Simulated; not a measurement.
## Electronic structure of CsCu2I3 in real space

Input

```
crystal:
  lattice:
    - [4.9662262371, -6.3343769282, 0.0]
    - [4.9662262371, 6.3343769282, 0.0]
    - [0.0, 0.0, 5.9503356882]
  atoms:
    - { symbol: Cs, position: [0.3385167837, 0.6614832163, 0.25] }
    - { symbol: Cs, position: [0.6614832163, 0.3385167837, 0.75] }
    - { symbol: Cu, position: [0.870160214, 0.870160214, 0.0] }
    - { symbol: Cu, position: [0.129839786, 0.129839786, 0.5] }
    - { symbol: Cu, position: [0.129839786, 0.129839786, 0.0] }
    - { symbol: Cu, position: [0.870160214, 0.870160214, 0.5] }
    - { symbol: I, position: [0.8675163512, 0.1324836488, 0.25] }
    - { symbol: I, position: [0.1324836488, 0.8675163512, 0.75] }
    - { symbol: I, position: [0.8392350093, 0.6030031134, 0.25] }
    - { symbol: I, position: [0.1607649907, 0.3969968866, 0.75] }
    - { symbol: I, position: [0.6030031134, 0.8392350093, 0.75] }
    - { symbol: I, position: [0.3969968866, 0.1607649907, 0.25] }
basis:
  ecutwfc: 420
kpoints:
  mp_grid: { grid: [4, 4, 6] }
hamiltonian:
  xc: lda
scf:
  occupations: { method: fixed }
output:
  forces: true
  stress: true
  eigenvalues: true
  write_density: true
  write_potential: true
  elf: true
  volumetric_format: npy
relax:
  adjacent_minimum: "off"
  f_tol: 0.001
  max_steps: 60
  cell: { stress_tol: 0.01 }
```

Command:

```sh
dft run input.yaml --threads 8 --pin off --max-ram 22528MiB --backend cpu --events-out ev --progress --plain --runs-dir out
```

Below, planes, directions and counts refer to the conventional cell (a = 9.93 Å, b = 12.67 Å, c = 5.95 Å, α = 90.00°, β = 90.00°, γ = 90.00°).

Space group Cmcm; computed without spin polarisation.

Theory: DFT LDA, scalar-relativistic, plane waves, PAW.

The density is the valence pseudo-density of a PAW calculation; it isn't the true density close to the nuclei.

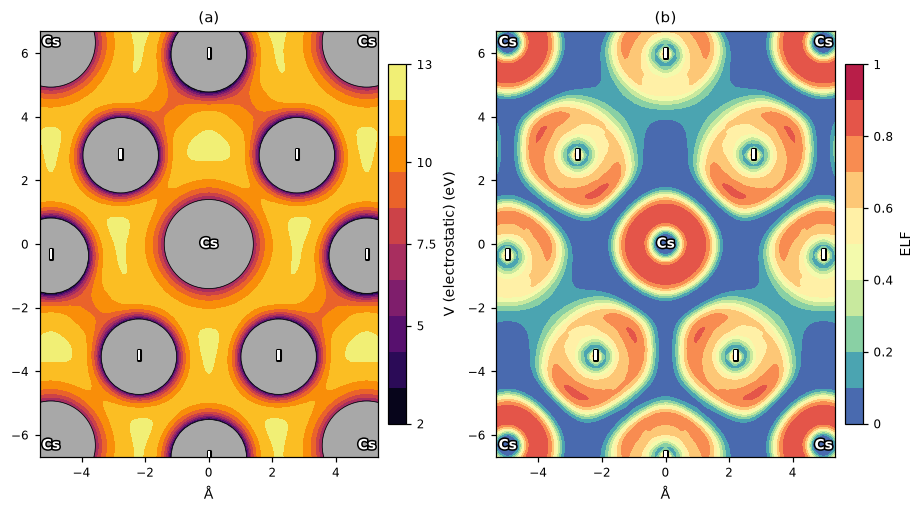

Figure 1. (a) electrostatic potential (local pseudopotential plus Hartree) felt by an electron; (b) ELF on the (001) plane of the conventional cell. Grey discs cover the atomic cores in the potential map.

**What does the map show?**

- The section cuts through Cs and I sites.
- Cs–I (3.93 Å): the ELF peaks at about 0.80 in the valence shell of I, 1.3 Å from its nucleus, and drops to about 0.05 between the two atoms: a closed-shell, largely ionic contact.
- Cs–I (4.17 Å): the ELF peaks at about 0.75 in the valence shell of I, 1.3 Å from its nucleus, and drops to about 0.05 between the two atoms (a closed-shell, largely ionic contact).
- The features right at Cs lie inside the PAW spheres, where the map follows smoothed inner orbitals and isn't to be read closely.
- Outside the cores the potential energy rises away from the atoms and is highest about 2.3 Å from the nearest atoms; its zero is arbitrary.

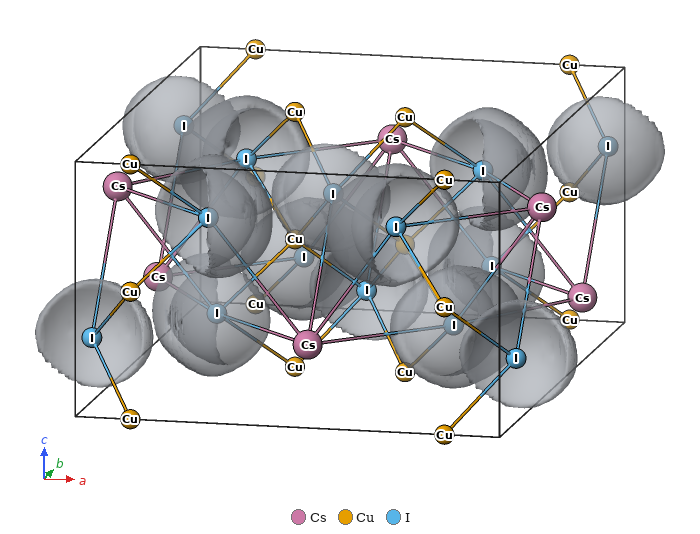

Figure 2. Isosurface of the electron localisation function at 0.7 (grey), seen at an oblique angle. Only the valence region is drawn (cores and ρ < 0.01 e/Å³ removed). Sticks mark near contacts.

**Where are the electrons localised?**

The ELF exceeds this value in twelve regions wrapped around I (the valence shell of each), counted in one cell of 24 atoms. Regions shared between cells count once. Profiles from the grid: Cu–I (2.58 Å): the ELF is about 0.50 at the midpoint. Cs–I (3.74 Å): the ELF peaks at about 0.75 in the valence shell of I, 1.3 Å from its nucleus, and drops to about 0.05 between the two atoms (an ionic contact with no shared pair).

**Does the calculation give a band gap?**

It is gapped, with a Kohn–Sham gap of 1.9 eV at the computed k-points (the band edges may lie off the mesh, which would make the gap smaller).

The LDA cell relaxation behind this (12 atoms in its input) took 61 s of wall time on 8 threads of Intel Xeon at 2.5 GHz (Skylake/Cascade Lake), with a peak memory of 2.4 GiB. The host was shared, so the time is rough. The program was a development build.
